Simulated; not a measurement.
ZnGa$_{2}$S$_{4}$ and related structures: several calculations on one system

### Relaxation

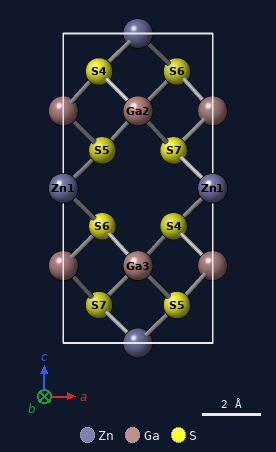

Crystalline ZnGa$_{2}$S$_{4}$ (set up in I-42m), before the relaxation. Style: ball-and-stick. Shown: the conventional cell (2 times the calculation's cell), along the b axis. Lengths and directions refer to the drawn axes.

Method: DFT PBEsol, scalar-relativistic, plane waves, PAW.

The input:
```yaml
crystal:
  lattice:
    - [-2.5973209657, 2.5973209657, 5.3857841633]
    - [2.5973209657, -2.5973209657, 5.3857841633]
    - [2.5973209657, 2.5973209657, -5.3857841633]
  atoms:
    - { symbol: Zn, position: [0.5, 0.5, 0.0] }
    - { symbol: Ga, position: [0.75, 0.25, 0.5] }
    - { symbol: Ga, position: [0.25, 0.75, 0.5] }
    - { symbol: S, position: [0.1163111, 0.1163111, 0.47802199] }
    - { symbol: S, position: [0.36171088, 0.8836889, 0.0] }
    - { symbol: S, position: [0.63828912, 0.63828912, 0.52197801] }
    - { symbol: S, position: [0.8836889, 0.36171088, 0.0] }
basis:
  ecutwfc: 420
kpoints:
  mp_grid: { grid: [8, 8, 8] }
hamiltonian:
  xc: pbesol
scf:
  occupations: { method: gaussian, width: 0.02 }
output:
  forces: true
  stress: true
  eigenvalues: true
relax:
  adjacent_minimum: "off"
  f_tol: 0.005
  max_steps: 80
  cell: { stress_tol: 0.05 }
```

Command:
```bash
dft run input.yaml --threads 4 --pin off --max-ram 9216MiB --backend cpu --events-out ev --progress --plain --runs-dir out
```

Question: What does the optimiser find from here?

Answer: The largest moves relative to the cell, 0.039 Å, are those of S4, S5, S6 and S7. S6 goes along [3 3 2]. Ga and Zn stay in place. Cell: a = b 5.195 → 5.158 Å (−0.7 %), c 10.772 → 10.663 Å (−1.0 %). Volume −2.4 %. Near-neighbour distances that change, for instance: Zn1–S4 2.329 → 2.319 Å. Bond angles that change, for instance: S4–Zn1–S6 110.8° → 112.9°. The space group stays I-42m (No. 121). Over 4 accepted moves (5 points after the start) the energy falls by 2.3 meV per atom. Largest force component: 0.11 eV/Å at the start, 0.00047 eV/Å at the end. The pressure goes from −0.73 to 0.00 GPa. The SCF was repeated once at an unchanged geometry on a basis and grid sized afresh for the cell, which shifted the energy by 0.1 meV per atom at most.

After the run, drawn alike:

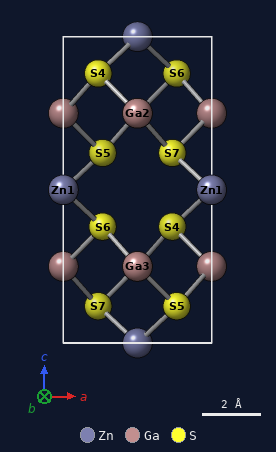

### Relaxation

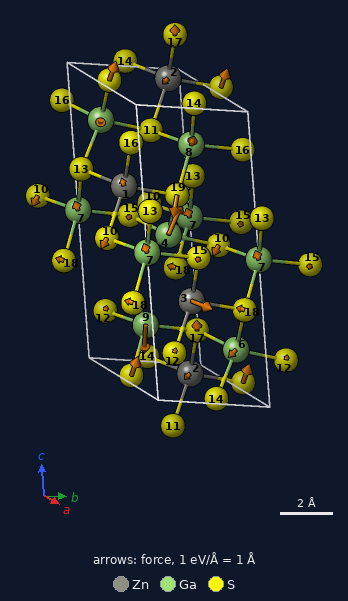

Starting geometry of a defect cell of composition Zn3Ga6S11 (cell charge +2) with the computed forces as orange arrows. Style: ball-and-stick. Shown: the cell of the calculation (origin shifted), slightly off an axis.

Case: S vacancy, atoms relaxed.

The calculation used an electronic-structure code, DFT PBEsol, scalar-relativistic, plane waves, PAW. Settings: plane-wave cutoff 420 eV; k-point mesh 4 × 4 × 4; occupations gaussian; smearing width 0.05 eV; no spin polarisation; atoms relaxed in a fixed cell; force threshold 0.02 eV/Å; at most 50 steps.

What follows when this structure is relaxed?

It isn't relaxed: the largest force vector, on Ga atoms, is 1.48 eV/Å. The final displacements follow the starting forces only in part (cosine between the two patterns 0.74). Over 6 geometry steps the energy falls by 1.637 eV per cell of the calculation. The largest force component goes from 0.97 to 0.0094 eV/Å. The largest moves, 0.68 Å, are those of Ga atoms. Largest moves by element: Ga 0.68 Å, Zn 0.64 Å, S 0.14 Å. The cell stays as it was. Some distances before and after: Ga–S 2.292 → 2.200 Å, S–Zn 2.319 → 2.252 Å, Ga–S 2.292 → 2.233 Å, S–Zn 2.319 → 2.374 Å. Among the angles between lasting bonds that change: Ga–S–Ga 105.5° → 88.9°, Zn–S–Ga 107.1° → 90.8°, S–Ga–S 111.4° → 126.7°. Cost: 6.4 min on 4 threads of Arm Neoverse V1, on a shared host, peak memory 1.8 GiB.

Limits of the set-up: the periodic images lie only 6.5 Å apart, so the values are limited by the cell's size; the cell is charged, on a uniform background, and energies carry no finite-size correction.

### Vacancy jump

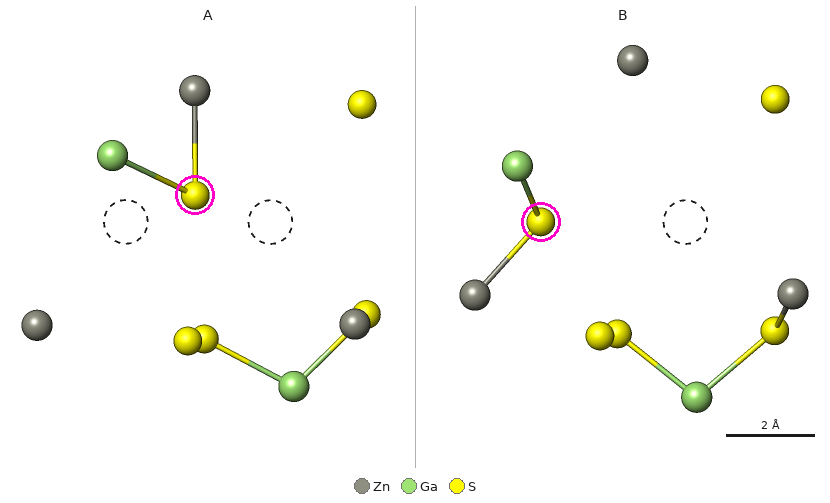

A vacancy jump of sulfur in ZnGa2S4 (I-42m phase), in a cell of charge +2 (on a uniform background) with 20 atoms, whose images lie 6.5 Å apart. One frame is the relaxed vacancy; in the other the neighbouring S atom (ringed) was set half-way along its jump of 3.43 Å and all atoms were relaxed in the symmetry of that start. Dashed circles mark empty sites. A ball-and-stick model of the slice 3.8 Å thick through the jump, out to 4.9 Å from its middle, seen across the jump.

Level of theory: DFT PBEsol, scalar-relativistic, plane waves, PAW. (plane-wave cutoff 420 eV; k-point mesh 4 × 4 × 4; occupations gaussian; smearing width 0.05 eV; no spin polarisation; atoms relaxed in a fixed cell; force threshold 0.02 eV/Å).

Q: What does the half-way point cost?

A: Frame A is the half-way start after relaxation. It lies 2.06 eV above the relaxed vacancy. The atom stays half-way, bowed 0.62 Å off the straight line. The symmetry of the start was kept and can hold it there, so for a path with one hump at the middle this is the barrier or an upper bound to it. There it has 1 Zn as nearest neighbours, the closest at 2.38 Å. The gap on the mesh is 1.61 eV with the relaxed vacancy and 1.00 eV half-way.

Limits of the set-up: the periodic images lie only 6.5 Å apart, so the values are limited by the cell's size; the cell is charged, on a uniform background, and energies carry no finite-size correction.
